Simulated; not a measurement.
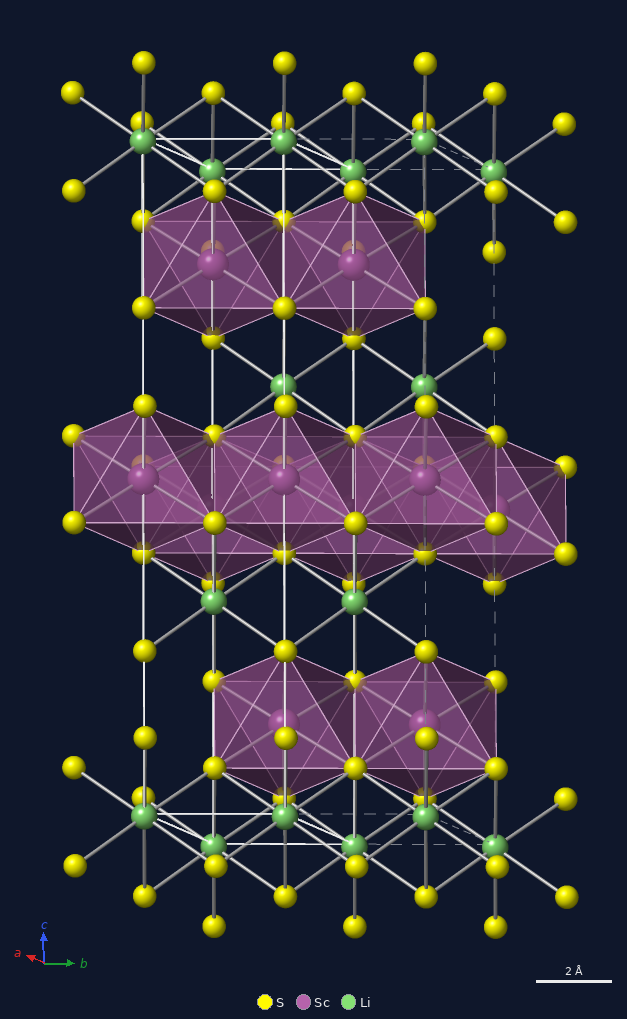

Crystal structure, polyhedral style, seen from a general direction. The solid frame is a single drawn cell (a repeat of the simulation cell) within a 1×2×1 block. A few atoms beyond the faces are included.

- Formula: LiScS2.
- The space group is P1: only translations remain.
- It is a distorted form of a rhombohedral (trigonal R) structure, space group R-3m (No. 166) within 0.25 Å: α-NaFeO₂ type.
- In the cell are 3 Li, 3 Sc, 6 S, which makes 3 formula units.
- The polyhedra are ScS6 octahedra; they share edges.
- S is coordinated by three Sc and three Li in a distorted octahedral arrangement (about 2.6 to 2.7 Å to Sc, 2.7 to 2.8 Å to Li). About every Sc there are six S in an octahedral arrangement at about 2.6 to 2.7 Å. The coordination shell of Li holds six S in an octahedral arrangement at about 2.7 to 2.8 Å.
- With all bonds counted the structure is a three-dimensional framework. Leaving out the bonds to Li, what remains is ScS2 layers parallel to (001).

Source of the structure: a structure listed in the Materials Project. The cell was then strained or its atoms displaced on purpose. The program was used for an electronic-structure calculation on it.

At this level of theory the cell isn't at rest (stretched, at -4 GPa), so its distances can differ from those at equilibrium, the more so the softer the solid.

The PBE single point behind this (4 atoms in its input) took 34 s (wall time) on one thread (processor not recorded). The program was a development build.
